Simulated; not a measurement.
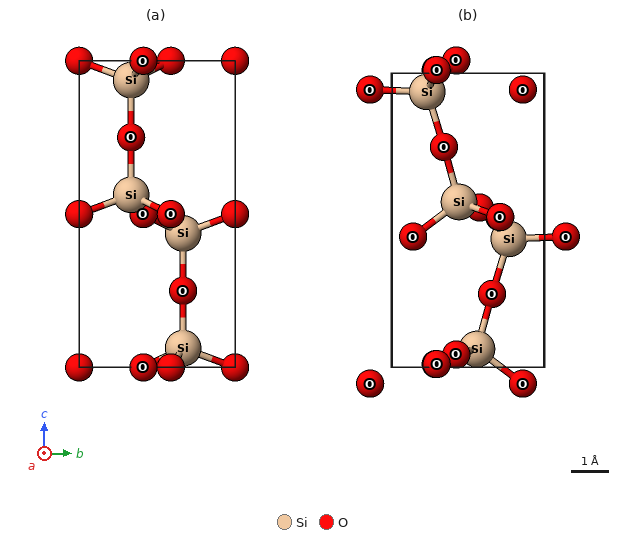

The structure of crystalline SiO$_{2}$ (set up in C222_1) before (left) and after (right) a relaxation, at one scale.

Style: ball-and-stick. Shown: the cell of the calculation, along the a axis.

Case: uniaxial strain along a of +1.5 %; b, c and atoms relaxed.

The calculation used DFT LDA, scalar-relativistic, plane waves, PAW. Set-up: plane-wave cutoff 420 eV; k-point mesh 6 × 6 × 4; occupations gaussian; smearing width 0.02 eV; no spin polarisation; cell relaxed at fixed a, angles; force threshold 0.008 eV/Å; at most 40 steps.

Summarise the run.

Answer. The run was cut off at its time limit before the relaxation converged, so the last structure is only a point on the way. Over 21 accepted moves (23 points after the start) the energy falls by 92.2 meV per cell of the calculation. Largest force component: 0.41 eV/Å at the start, 0.023 eV/Å at the end. Pressure: −1.13 GPa at the start and −0.23 GPa at the end. The line search rejected the trial step at point 4 of the run, counted from 0. At 1 point the geometry stayed and the basis and grid were re-selected for the new cell (energy shift of 25.4 meV per cell of the calculation at most each time). The largest moves relative to the cell, 0.82 Å, are those of O atoms. By element the largest moves are O 0.82 Å, Si 0.47 Å. The drawn cell changes as follows: a unchanged at 5.090 Å, b 5.020 → 4.931 Å (−1.8 %), c 8.507 → 8.158 Å (−4.1 %); the volume changes by −5.8 %. Some distances before and after: O–Si 1.625 → 1.608 Å, O–Si 1.602 → 1.610 Å, O–Si 1.591 → 1.598 Å. Among the angles between lasting bonds that change: Si–O–Si 147.6° → 140.8°, Si–O–Si 180.0° → 174.0°, Si–O–Si 148.4° → 144.0°. The space group (tolerance 0.01 Å) goes from C222_1 (No. 20) to P2_1 (No. 4).

Timing: the LDA cell relaxation behind this (12 atoms in its input) was stopped at its time limit after 10 min of wall time on 2 threads of Arm Neoverse V1, with a peak memory of 0.64 GiB. The command was `dft run input.yaml --threads 2 --pin off --max-ram 5120MiB --backend cpu --events-out ev --progress --plain --runs-dir out`. The host was shared with other jobs. The program was a development build.
